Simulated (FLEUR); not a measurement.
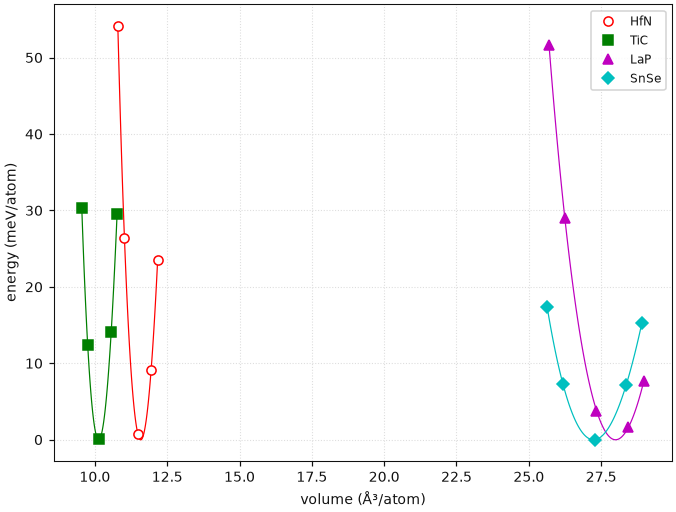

**Figure.** Energy against volume, with one curve for each compound, for HfN, LaP, SnSe and TiC (all in space group Fm-3m (No. 225)).

Settings that differ: HfN: k mesh 10×10×10; TiC: k mesh 11×11×11; LaP: k mesh 8×8×8; SnSe: k mesh 8×8×8.

The fitted equilibrium volumes, smallest first, are TiC 10.132, HfN 11.587, SnSe 27.240, LaP 27.998 Å³/atom. The fitted bulk moduli, smallest first, are SnSe 53.0, LaP 76.3, TiC 262.0, HfN 280.8 GPa.

Calculation (FLEUR MaX-R8.1 (later development tree)): all-electron LAPW DFT, no spin polarisation; energies at scaled volumes of the given cell, shape and fractions fixed, counted from the fit's minimum, third-order Birch-Murnaghan fit. Level: r2SCAN.

- occupations: Fermi–Dirac
- smearing width: 0.05 eV
- potentials: all electron
